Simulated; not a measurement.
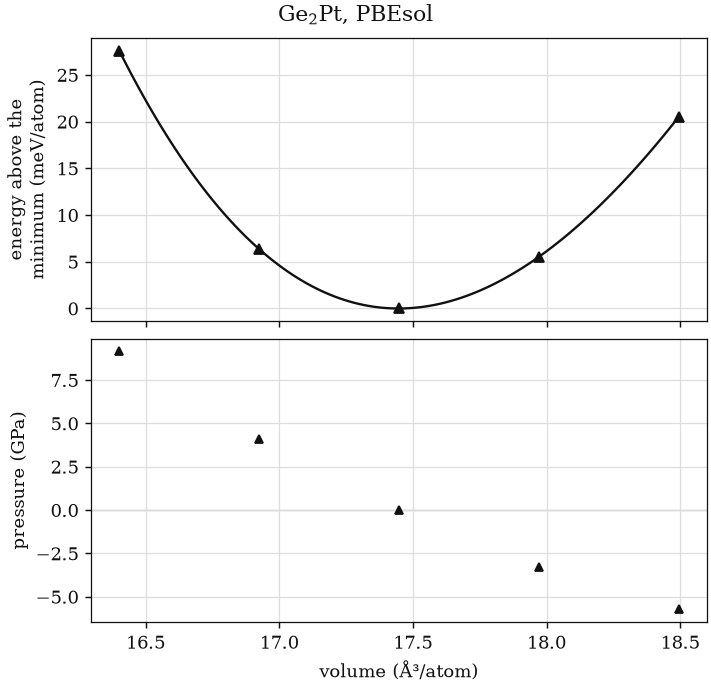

Plotted: energy above the minimum and pressure against volume for Ge₂Pt, space group Pnnm (No. 58).

Cell as given: a = 5.775 Å, b = 6.209 Å, c = 2.919 Å, α = 90.00°, β = 90.00°, γ = 90.00°; 6 atoms.

Calculation: third-order Birch-Murnaghan fit to density functional energies at scaled volumes of the given relaxed cell, shape and atoms relaxed at each volume (as far as symmetry leaves them free); energies count from the fitted minimum; plane waves with PAW datasets, Γ-centred k mesh. Level: PBEsol, no spin polarisation.

- wave cutoff: 420 eV
- k mesh: 6×6×12
- occupations: Gaussian
- smearing width: 0.1 eV

Tabulate the plotted points.

```
volume (Å³/atom)  energy above the minimum (meV/atom)  pressure (GPa)
          16.401                                 27.6            9.15
          16.924                                  6.4            4.08
          17.447                                  0.0            0.00
          17.971                                  5.5           -3.31
          18.494                                 20.5           -5.73
```

Wall-clock times with 6 atoms in the input, where recorded: PBEsol fixed-volume relaxation (4 runs), 2.4 to 2.9 min each; PBEsol cell relaxation, 3.7 min. They ran on one thread of Arm Neoverse V2. Each time covers all that its run computed. The hosts were shared with other jobs. The program was a development build.
